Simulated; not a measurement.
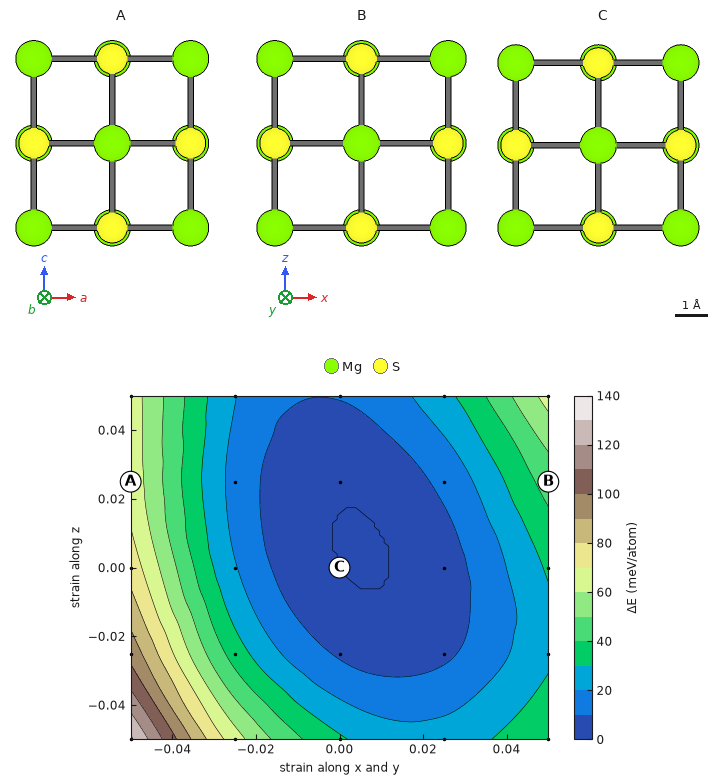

A scan of solid MgS (Fm-3m): the cell is strained equally along x and y and separately along z, with the atoms kept at their fractional coordinates. x, y and z are the Cartesian axes of the input. The map is interpolated between the computed points (dots). The lettered frames are marked on it. A ball-and-stick model of the conventional cell (4 times the calculation's cell), seen along the b axis. Lengths and directions refer to the drawn axes.

Level of theory: DFT PBE, scalar-relativistic, plane waves, PAW. Settings: plane-wave cutoff 420 eV; k-point mesh 8 × 8 × 8; occupations gaussian; smearing width 0.05 eV; no spin polarisation. Energies (free energies at the smearing named) are counted from the cell as listed in its source, which wasn't relaxed.

### Where is the lowest point of the map, and what else does it tell?

In pairs of (strain along x and y; strain along z): the lowest computed point lies at (0.000, 0.000) (0.0 meV/atom), the highest at (−0.050, −0.050) (131.8 meV/atom). The valley is tilted: raising the in-plane strain is made harder by raising the strain along z. Over the ranges scanned the energy rises more along the first axis, the in-plane strain. The pressure runs from −7.4 GPa at (0.050, 0.050) to 17.6 GPa at (−0.050, −0.050). The frames lie at A (−0.050, 0.025): 66.4 meV/atom, B (0.050, 0.025): 44.1 meV/atom, C (0.000, 0.000): 0.0 meV/atom.

Timing: 25 of the runs behind this (PBE single point; inputs of 2 atoms) needed 0.69 to 1.6 s of wall time each (median 1.3 s), on one thread of Arm Neoverse V2 (where recorded). Some hosts were shared with other jobs. The program was a development build.
